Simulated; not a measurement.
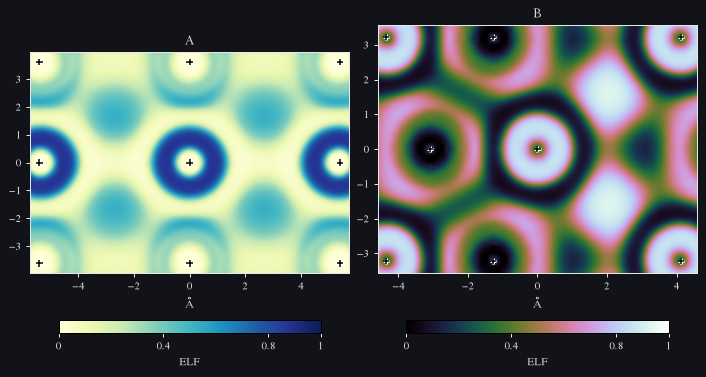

The ELF of 2 systems, each on a plane through atoms (crosses mark nuclei in the plane).

These are results of an electronic-structure code, DFT r2SCAN, scalar-relativistic, plane waves, PAW, not measurements.

System 1: Y5Ge3, the (100) plane of the conventional cell. Space group P6₃/mcm; a structure from a database of computed crystals, not necessarily the ambient phase; started from the database_193 prototype, which need not be the ambient phase.

```
Y Ge
1.0
     8.49696    0.00000    0.00000
    -4.24848    7.35858    0.00000
     0.00000    0.00000    6.44136
Y Ge
10 6
Direct
  0.00000 0.75703 0.75000
  0.00000 0.24297 0.25000
  0.75703 0.75703 0.25000
  0.75703 0.00000 0.75000
  0.24297 0.24297 0.75000
  0.24297 0.00000 0.25000
  0.33333 0.66667 0.50000
  0.66667 0.33333 0.00000
  0.66667 0.33333 0.50000
  0.33333 0.66667 0.00000
  0.39307 0.00000 0.75000
  0.39307 0.39307 0.25000
  0.00000 0.60693 0.25000
  0.00000 0.39307 0.75000
  0.60693 0.60693 0.75000
  0.60693 0.00000 0.25000
```

System 2: BaSn5, the (010) plane of the conventional cell. Space group P6/mmm; a structure from a database of computed crystals, not necessarily the ambient phase.

```cif
data_structure
_symmetry_space_group_name_H-M 'P 1'
_symmetry_Int_Tables_number 1
_cell_length_a 5.3918
_cell_length_b 5.3918
_cell_length_c 7.2462
_cell_angle_alpha 90.000
_cell_angle_beta 90.000
_cell_angle_gamma 120.000
_cell_volume 182.43
loop_
_atom_site_label
_atom_site_type_symbol
_atom_site_fract_x
_atom_site_fract_y
_atom_site_fract_z
_atom_site_occupancy
Ba1 Ba 0.00000 0.00000 0.50000 1
Sn1 Sn 0.66667 0.33333 0.79597 1
Sn2 Sn 0.00000 0.00000 0.00000 1
Sn3 Sn 0.66667 0.33333 0.20403 1
Sn4 Sn 0.33333 0.66667 0.20403 1
Sn5 Sn 0.33333 0.66667 0.79597 1
```

Question: Match each panel to its system.

Answer: Panel A is system 2, BaSn5: the plane holds Ba and Sn. Ba–Sn (3.62 Å): the ELF peaks at about 0.55 in the valence shell of Sn, 1.4 Å from its nucleus, and drops to about 0.10 between the two atoms; no localised pair shows between them. Panel B is system 1, Y5Ge3: the plane holds Y and Ge. Y–Ge (3.09 Å): the ELF peaks at about 0.70 in the valence shell of Ge, 1.3 Å from its nucleus, and drops to about 0.10 between the two atoms.

Wall time of the runs: r2SCAN cell relaxation (16 atoms), 2.4 min on 4 threads of Intel Xeon Platinum 8375C (Ice Lake); r2SCAN single point (6 atoms), 4.5 min on one thread of Arm Neoverse V1. Launch command of the longer: `dft run input.yaml --threads 1 --pin off --max-ram 2560MiB --backend cpu --events-out ev --progress --plain --runs-dir out`. This isn't a like-for-like benchmark. The hosts were shared, and the program was a development build.
